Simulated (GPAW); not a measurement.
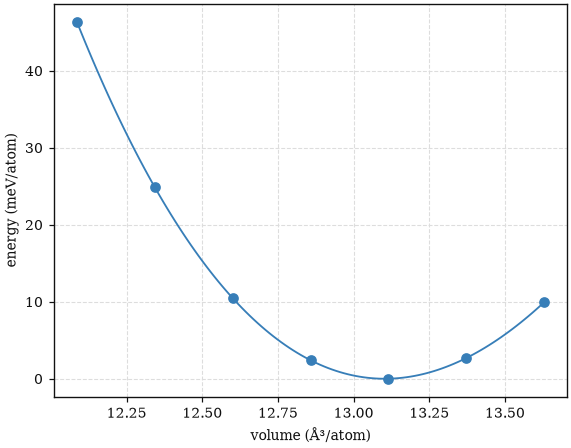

The plot gives the computed energy against volume for BaTiO₃, space group Pm-3m (No. 221).

Structure:
```xyz
5
Lattice="4.0060 0.0000 0.0000 0.0000 4.0060 0.0000 0.0000 0.0000 4.0060" Properties=species:S:1:pos:R:3 pbc="T T T"
Ba    2.0030    2.0030    2.0030
Ti    0.0000    0.0000    0.0000
O     0.0000    0.0000    2.0030
O     0.0000    2.0030    0.0000
O     2.0030    0.0000    0.0000
```

Calculation (GPAW 26.7.0): PAW DFT in plane waves, on a grid or in atomic orbitals, no spin polarisation; energies at scaled volumes of the given cell, shape and fractions fixed, counted from the fit's minimum, third-order Birch-Murnaghan fit. Level: PBE.

k mesh 7×7×7; occupations Fermi–Dirac; smearing width 0.05 eV; potentials GPAW PAW data sets (gpaw data 1.2.1); wave cutoff 800 eV; program settings basis pw.

This calculation gives: equilibrium volume 13.10 Å³/atom and bulk modulus 162 GPa.

Now the level changes from PBE to LDA. How do these quantities change?

The equilibrium volume falls from 13.10 to 12.30 Å³/atom (−6.1 %) and the bulk modulus rises from 162 to 194 GPa (+20 %). As usual, the local density approximation binds more tightly than this gradient-corrected functional.

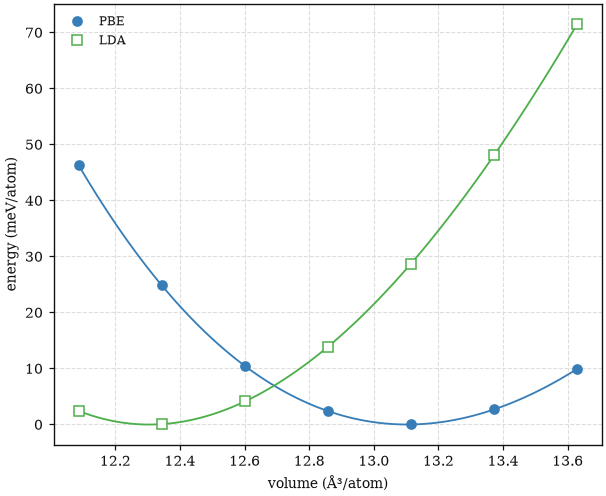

The two results together.

V0 and the bulk modulus come from third-order Birch–Murnaghan fits.

Wall-clock times with 5 atoms in the input: PBE equation of state, 4.2 min on one thread of AMD EPYC 7R43 (Zen 3); LDA equation of state, 11 min on one thread of Intel Xeon at 2.5 GHz (Skylake/Cascade Lake). The times give a sense of scale, and aren't a controlled comparison. The hosts were shared with other jobs, which can slow a run.
